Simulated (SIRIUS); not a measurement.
System: Y, space group P6_3/mmc (No. 194).

The given structure:
```xyz
4
Lattice="3.6425 0.0000 0.0000 -1.8213 3.1545 0.0000 0.0000 0.0000 11.8441" Properties=species:S:1:pos:R:3 pbc="T T T"
Y     1.8213    1.0515    8.8831
Y     0.0000    0.0000    5.9221
Y     0.0000    2.1030    2.9610
Y     0.0000    0.0000    0.0000
```

Calculation (SIRIUS 7.12.0): all-electron LAPW DFT, no spin polarisation; energies at scaled volumes of the given cell, shape and fractions fixed, counted from the fit's minimum, third-order Birch-Murnaghan fit. Level: BLYP.

k mesh 8×8×3; occupations Fermi–Dirac; smearing width 0.05 eV; potentials all electron FP LAPW; program settings basis apw+lo standard, gk cutoff 3.46 1/bohr, pw cutoff 20 1/bohr.

Predict the energy against volume. The volume takes the values 31.98, 32.66, 33.34, 34.02, 34.70, 35.38, 36.07 Å³/atom.

A third-order Birch–Murnaghan fit gives V0 = 33.34 Å³/atom, B0 = 38 GPa and B′ = 3.5. The energy is 6.92 meV/atom at volume 31.98 Å³/atom and 23.61 meV/atom at 36.07 Å³/atom; the lowest computed point is at volume 33.34 Å³/atom (0.00 meV/atom).

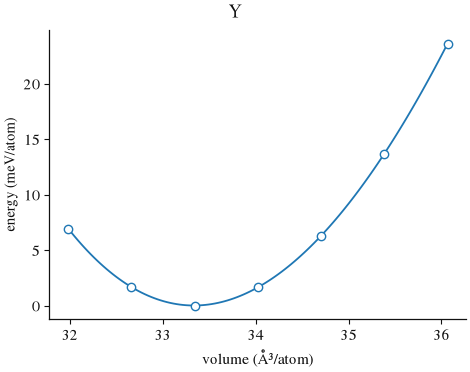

Note: the atomic fractions, and in a volume scan the shape, are frozen while scaling, which makes layered, chain and framework solids too stiff.

The BLYP equation of state behind this (4 atoms in its input) needed 49 min (wall time) on one thread of Intel Xeon at 2.5 GHz (Skylake/Cascade Lake). The host was shared with other jobs.
